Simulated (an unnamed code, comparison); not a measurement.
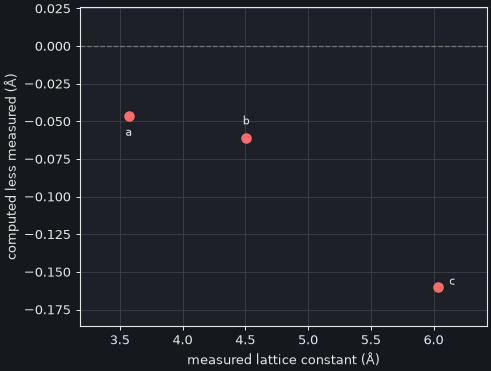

Calculation (unnamed code): density functional and related methods for the ideal system with static nuclei, beside a published experiment.

- method: LDA
- wave cutoff: 420 eV
- k mesh: 12x12x12

Comparison of calculated and measured values of the lattice constant for YNiC₂ (orthorhombic CeNiC2-type), space group Amm2 (No. 38). The deviations are plotted against the measured values.

The measurement: powder XRD, LeBail refinement; powder.

The mean deviation, computed less measured, is −0.089 Å and the mean absolute deviation 0.089 Å; every computed value is too low. The largest miss is that of c: 5.875 computed against 6.035 Å measured. The values, computed (measured): a 3.527 (3.573); b 4.447 (4.508); c 5.875 (6.035).

Caveats: about the measurement of a: measurement temperature not stated; if room temperature, sample is below its CDW transition (318 K); same cell length in the same Amm2 setting; measured value probably at room temperature, computed one static; about the measurement of b: measurement temperature not stated; if room temperature, sample is below its CDW transition (318 K); same cell length in the same Amm2 setting; measured value probably at room temperature, computed one static; about the measurement of c: measurement temperature not stated; if room temperature, sample is below its CDW transition (318 K); same cell length in the same Amm2 setting; measured value probably at room temperature, computed one static.

Notes kept with the whole set of runs made for this paper; some concern runs or levels that aren't shown here:
- Warning in the output of PBE, cutoff lowered to 240 eV probe on 6×6×6, PBE, cutoff lowered to 240 eV prerelax on 6×6×6, PBE, cutoff lowered to 240 eV relax on 12×12×12, PBE, cutoff lowered to 240 eV tightm on 12×12×12: Warning: basis.ecutwfc = 240 eV is below the records' recommended 420 eV, and the density's cutoff is lower with it unless basis.ecutrho_ratio is high enough to keep the records' density cutoff: compare with a run at a higher cutoff
- The levels marked 'coarse k mesh' or 'cutoff lowered' are unconverged on purpose, to show what the saving costs.
- The runs used are flagged as follows: the cutoff lies below the one recommended for the datasets (PBE, cutoff lowered to 240 eV probe on 6×6×6, PBE, cutoff lowered to 240 eV prerelax on 6×6×6, PBE, cutoff lowered to 240 eV relax on 12×12×12, PBE, cutoff lowered to 240 eV tightm on 12×12×12).
- The levels differ in their occupations: smearing of 0.15 eV for PBE, coarse k mesh, PBE, cutoff lowered to 240 eV, PBE, PBEsol, r2SCAN; smearing of 0.1 eV for LDA, PBE+D3(BJ).

Timing: 16 of the runs behind this (unnamed code; inputs of 4 atoms) took 3.2 s to 13 min of wall time each (median 2.1 min), on 1 to 4 threads of various Arm Neoverse and Intel Xeon processors. Of these: PBEsol single point, 3.2 s on 2 threads; PBE single point (2 runs), 3.3 to 4.8 s each on one thread; PBEsol cell relaxation (2 runs), 2 to 2.4 min each on 2 threads; PBE cell relaxation (6 runs), 42 s to 13 min each on 1 to 2 threads; LDA cell relaxation, 3.3 min on 2 threads; PBE+D3(BJ) cell relaxation, 3.4 min on 2 threads. Launch command of the longest: `dft run input.yaml --threads 1 --pin off --max-ram 2560MiB --backend cpu --events-out ev --progress --plain --runs-dir out`. Each time covers all that its run computed. The hosts were shared with other jobs. The unnamed code was a development build.
